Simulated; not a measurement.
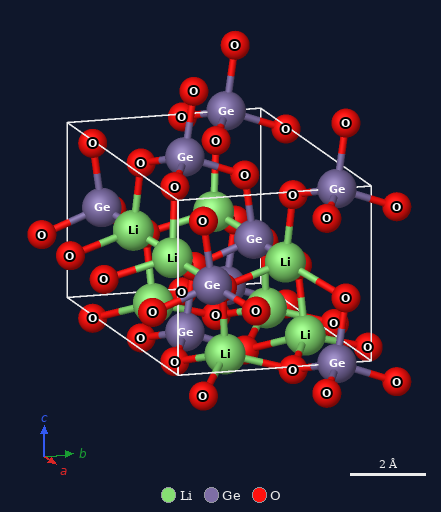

Starting structure of crystalline Li2GeO3 (set up in Cmc2_1) (coarse preliminary run). A ball-and-stick model of the conventional cell (2 times the calculation's cell), seen slightly off an axis. Lengths and directions refer to the drawn axes.

The calculation used DFT PBE, scalar-relativistic, plane waves, PAW.

Input file:
```yaml
crystal:
  lattice:
    - [4.817, -2.7405, 0.0]
    - [4.817, 2.7405, 0.0]
    - [0.0, 0.0, 4.843]
  atoms:
    - { symbol: Li, position: [0.8318, 0.5198, 0.0153] }
    - { symbol: Li, position: [0.1682, 0.4802, 0.5153] }
    - { symbol: Li, position: [0.4802, 0.1682, 0.0153] }
    - { symbol: Li, position: [0.5198, 0.8318, 0.5153] }
    - { symbol: Ge, position: [0.8218, 0.1782, 0.5] }
    - { symbol: Ge, position: [0.1782, 0.8218, 0.0] }
    - { symbol: O, position: [0.8685, 0.1315, 0.8703] }
    - { symbol: O, position: [0.1315, 0.8685, 0.3703] }
    - { symbol: O, position: [0.8349, 0.4695, 0.4086] }
    - { symbol: O, position: [0.1651, 0.5305, 0.9086] }
    - { symbol: O, position: [0.5305, 0.1651, 0.4086] }
    - { symbol: O, position: [0.4695, 0.8349, 0.9086] }
basis:
  ecutwfc: 420
kpoints:
  mp_grid: { grid: [4, 4, 4] }
hamiltonian:
  xc: pbe
scf:
  occupations: { method: gaussian, width: 0.1 }
output:
  forces: true
  stress: true
  eigenvalues: true
relax:
  adjacent_minimum: "off"
  f_tol: 0.05
  max_steps: 80
  cell: { stress_tol: 0.5 }
```

Run as
```bash
dft run input.yaml --threads 2 --pin off --max-ram 4096MiB --backend cpu --events-out ev --progress --plain --runs-dir out
```

What does the optimiser find from here?

Over 4 accepted moves (6 points after the start) the energy falls by 8.9 meV per atom. Largest force component: 0.69 eV/Å at the start, 0.044 eV/Å at the end. The pressure goes from 5.58 to −0.01 GPa. At 2 points the geometry stayed and the basis and grid were re-selected for the new cell (energy shift of 1.4 meV per atom at most each time). The largest moves relative to the cell, 0.021 Å, are those of O7 and O8. O8 goes along [0 −2 1]. By element the largest moves are O 0.021 Å, Li 0.012 Å, Ge 0.007 Å. Cell: a 9.634 → 9.694 Å (+0.6 %), b 5.481 → 5.529 Å (+0.9 %), c 4.843 → 4.930 Å (+1.8 %). Volume +3.3 %. Near-neighbour distances that change, for instance: Li1–O9 1.924 → 1.966 Å, Ge5–O7 1.812 → 1.846 Å, Ge5–O11 1.711 → 1.736 Å, Li1–O12 1.940 → 1.954 Å. The space group stays Cmc2_1 (No. 36). The run took 23 s on 2 threads of Intel(R) Xeon(R) 6975P-C (Granite Rapids) (shared host), peak memory 0.58 GiB.

The end point in the same view:

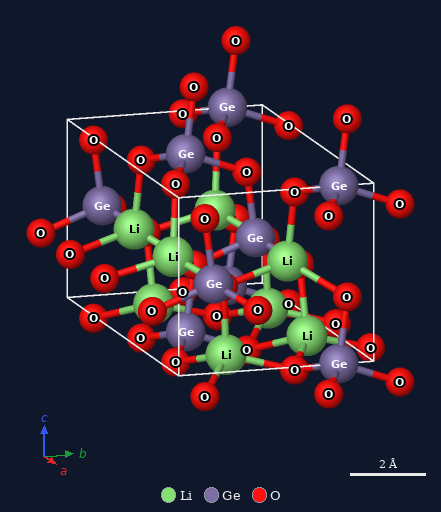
